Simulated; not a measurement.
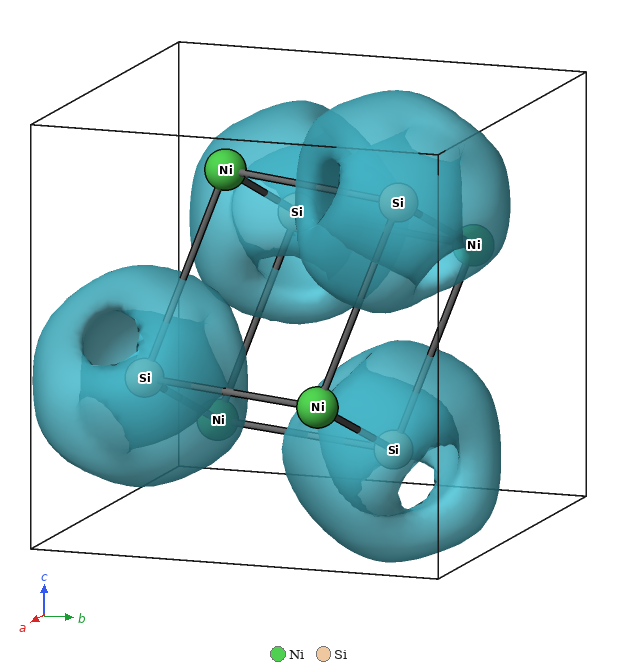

The picture shows: SiNi. Isosurface of the electron localisation function at 0.55 (cyan), seen slightly off an axis. Only the valence region is drawn (cores and ρ < 0.01 e/Å³ removed). Sticks mark near contacts.

Space group P2₁3; a cell that goes back to a database of computed crystals (as listed there, or changed since), not necessarily the ambient phase; the program warned that a starting moment wasn't kept; spin-polarised, but the moments vanished.

These are results of Kohn-Sham DFT of a periodic cell, PBE, built-in PAW, not measurements.

In a PAW calculation such maps are meaningful between the atoms, not at the nuclei.

Identify the bonds, lone pairs and shells in this picture.

Answer. The ELF exceeds this value in four regions wrapped around Si (the valence shell of each), counted in one cell of 8 atoms. Any copies at cell faces, edges or corners count once.

Values along some short contacts:
Si–Ni (2.36 Å): the ELF peaks at about 0.65 in the valence shell of Si, 0.9 Å from its nucleus, and is about 0.45 at the midpoint. Si–Ni (2.41 Å): the ELF peaks at about 0.70 in the valence shell of Si, 0.9 Å from its nucleus, and is about 0.45 at the midpoint.

Time and hardware: the PBE single point behind this (8 atoms in its input) took 5.2 s (wall time) on 4 threads of Intel Xeon 6975P-C (Granite Rapids), with a peak memory of 0.57 GiB. Command: `dft run input.yaml --threads 4 --pin off --max-ram 11264MiB --backend cpu --events-out ev --progress --plain --runs-dir out`. The host was shared with other jobs. The program was a development build.
